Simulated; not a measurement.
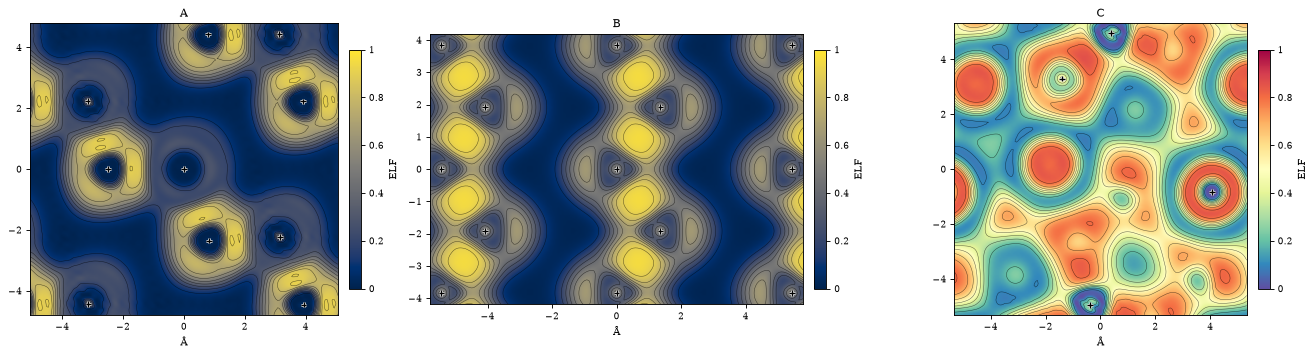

The electron localisation function of 3 systems, each on a plane through atoms (crosses mark nuclei in the plane).

Computed with DFT PBEsol, scalar-relativistic, plane waves, PAW.

System 1: InGa$_{15}$P$_{16}$ (cell with a defect), the (100) plane of the calculation cell. 

```cif
data_structure
_symmetry_space_group_name_H-M 'P 1'
_symmetry_Int_Tables_number 1
_cell_length_a 9.4197
_cell_length_b 9.4197
_cell_length_c 9.4197
_cell_angle_alpha 109.471
_cell_angle_beta 109.471
_cell_angle_gamma 109.471
_cell_volume 643.41
loop_
_atom_site_label
_atom_site_type_symbol
_atom_site_fract_x
_atom_site_fract_y
_atom_site_fract_z
_atom_site_occupancy
In1 In 0.25000 0.25000 0.50000 1
Ga1 Ga 0.50208 0.25000 0.24765 1
Ga2 Ga 0.75000 0.25000 0.00000 1
Ga3 Ga 0.99765 0.50208 0.50000 1
Ga4 Ga 0.25000 0.50208 0.24765 1
Ga5 Ga 0.99765 0.25000 0.75208 1
Ga6 Ga 0.75000 0.75000 0.50000 1
Ga7 Ga 0.50235 0.50235 0.00442 1
Ga8 Ga 0.75442 0.50235 0.75235 1
Ga9 Ga 0.99792 0.74558 0.24792 1
Ga10 Ga 0.50208 0.99765 0.50000 1
Ga11 Ga 0.25000 0.75000 0.00000 1
Ga12 Ga 0.74558 0.99792 0.24792 1
Ga13 Ga 0.50235 0.75442 0.75235 1
Ga14 Ga 0.99792 0.99792 0.99558 1
Ga15 Ga 0.25000 0.99765 0.75208 1
P1 P 0.25000 0.98555 0.50000 1
P2 P 0.49779 0.99924 0.24924 1
P3 P 0.75145 0.00221 0.00145 1
P4 P 0.98555 0.25000 0.50000 1
P5 P 0.25000 0.25000 0.23555 1
P6 P 0.99924 0.99924 0.74779 1
P7 P 0.74855 0.50076 0.50000 1
P8 P 0.50076 0.25000 0.99855 1
P9 P 0.74855 0.25000 0.75076 1
P10 P 0.99924 0.49779 0.24924 1
P11 P 0.50076 0.74855 0.50000 1
P12 P 0.25000 0.50076 0.99855 1
P13 P 0.75145 0.75145 0.25221 1
P14 P 0.51445 0.51445 0.76445 1
P15 P 0.00221 0.75145 0.00145 1
P16 P 0.25000 0.74855 0.75076 1
```

System 2: La$_{9}$YAl$_{10}$Si$_{10}$ (cell with a defect), the (11̄0) plane of the calculation cell. 

```cif
data_structure
_symmetry_space_group_name_H-M 'P 1'
_symmetry_Int_Tables_number 1
_cell_length_a 9.5519
_cell_length_b 9.5519
_cell_length_c 9.9523
_cell_angle_alpha 118.678
_cell_angle_beta 118.678
_cell_angle_gamma 90.000
_cell_volume 666.91
loop_
_atom_site_label
_atom_site_type_symbol
_atom_site_fract_x
_atom_site_fract_y
_atom_site_fract_z
_atom_site_occupancy
Al1 Al 0.96073 0.95612 0.91820 1
Al2 Al 0.15764 0.56257 0.91824 1
Al3 Al 0.35894 0.15767 0.91627 1
Al4 Al 0.55855 0.75861 0.91687 1
Al5 Al 0.75763 0.35897 0.91632 1
Al6 Al 0.40455 0.30445 0.41531 1
Al7 Al 0.60372 0.90713 0.41624 1
Al8 Al 0.80845 0.50838 0.41671 1
Al9 Al 0.01278 0.10929 0.41623 1
Al10 Al 0.21098 0.71097 0.41539 1
Y1 Y 0.22468 0.92465 0.24911 1
La1 La 0.42388 0.52332 0.24858 1
La2 La 0.62590 0.12444 0.25055 1
La3 La 0.82497 0.72629 0.25060 1
La4 La 0.02503 0.32547 0.24861 1
La5 La 0.37471 0.37619 0.75098 1
La6 La 0.57657 0.97501 0.75097 1
La7 La 0.77390 0.57375 0.74859 1
La8 La 0.97469 0.17464 0.74901 1
La9 La 0.17498 0.77503 0.74859 1
Si1 Si 0.24250 0.13901 0.08337 1
Si2 Si 0.44025 0.74421 0.08439 1
Si3 Si 0.64214 0.34201 0.08391 1
Si4 Si 0.84451 0.94016 0.08437 1
Si5 Si 0.04132 0.54436 0.08341 1
Si6 Si 0.79179 0.79198 0.58384 1
Si7 Si 0.99238 0.39203 0.58388 1
Si8 Si 0.19406 0.99246 0.58208 1
Si9 Si 0.39157 0.59141 0.58267 1
Si10 Si 0.58840 0.18984 0.58211 1
```

System 3: Si, the (011) plane of the conventional cell. Space group Fd-3m; a structure from a database of computed crystals, not necessarily the ambient phase.

```xyz
8
Lattice="5.4338 0.0000 0.0000 0.0000 5.4338 0.0000 0.0000 0.0000 5.4338" Properties=species:S:1:pos:R:3 pbc="T T T"
Si    4.0754    1.3585    1.3585
Si    1.3585    4.0754    1.3585
Si    1.3585    1.3585    4.0754
Si    4.0754    4.0754    4.0754
Si    2.7169    0.0000    0.0000
Si    0.0000    2.7169    0.0000
Si    0.0000    0.0000    2.7169
Si    2.7169    2.7169    2.7169
```

> Which map belongs to which system?

Panel A is system 1, InGa$_{15}$P$_{16}$: the plane holds In, Ga and P. Ga–P (2.34 Å): the ELF peaks at about 0.90 in the valence shell of P, 0.7 Å from its nucleus, and is about 0.75 at the midpoint. Panel B is system 3, Si: the plane holds Si. Si–Si (2.35 Å): the ELF peaks at about 0.95 between the atoms, as expected for a shared electron pair. Panel C is system 2, La$_{9}$YAl$_{10}$Si$_{10}$: the plane holds Al, La and Si. Al–Si (2.44 Å): the ELF peaks at about 0.85 between the atoms.

Wall times: PBEsol cell relaxation (2 atoms), 0.72 s; PBEsol relaxation (2 runs, 30 to 32 atoms), 25 s to 1.7 min each. They ran on 8 threads of Arm Neoverse V1 or Arm Neoverse V2. Launch command of the longest: `dft run input.yaml --threads 8 --pin off --max-ram 14336MiB --backend cpu --events-out ev --progress --plain --runs-dir out`. The times give a sense of scale, and aren't a controlled comparison. The hosts were shared, so the times are rough. The program was a development build.
